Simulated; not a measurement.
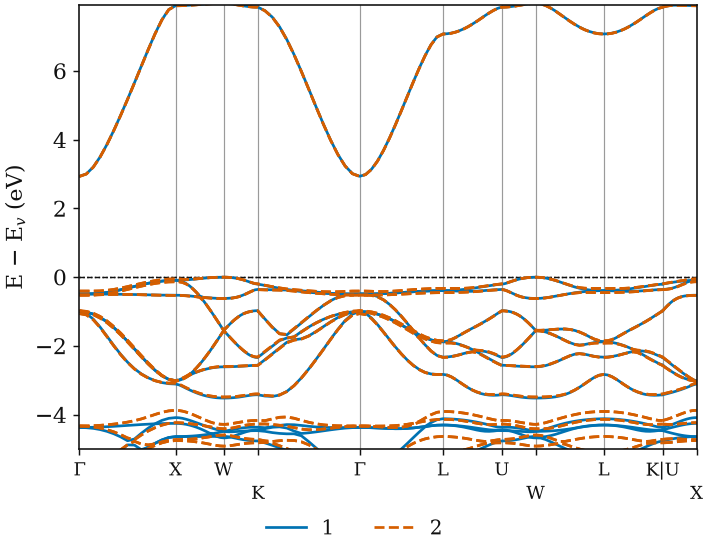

Band structures of fluorite-type CdF$_{2}$, space group Fm-3m (No. 225), 3 atoms in the primitive cell (cubic a = 5.388 Å), by two methods on the same cell. Each is counted from its own valence-band top.

Question: Which curve is which? The methods: PBEsol+SOC, PBEsol.

Answer: 1 is PBEsol; 2 is PBEsol+SOC. PBEsol gives a gap of 2.93 eV along the path and PBEsol+SOC gives a gap of 2.93 eV along the path. Spin-orbit coupling splits levels that are degenerate without it.

Settings. PBEsol: built-in PAW, no spin polarisation, no spin-orbit coupling, 9×9×9 k mesh, 420 eV cutoff, Fermi-Dirac smearing of 0.05 eV. PBEsol+SOC: built-in PAW, spin-orbit coupling, no magnetisation, 7×7×7 k mesh, 420 eV cutoff, Fermi-Dirac smearing of 0.05 eV.

The PAW data sets were made with another functional. LDA, GGA and most meta-GGA functionals understate gaps.

Wall-clock times with 3 atoms in the input: PBEsol band structure, 0.86 s; PBEsol band structure with spin-orbit coupling, 6.7 s. They ran on 2 threads of AMD EPYC 9R45 (Zen 5). The times give a sense of scale, and aren't a controlled comparison. The hosts were shared with other jobs. The program was a development build.
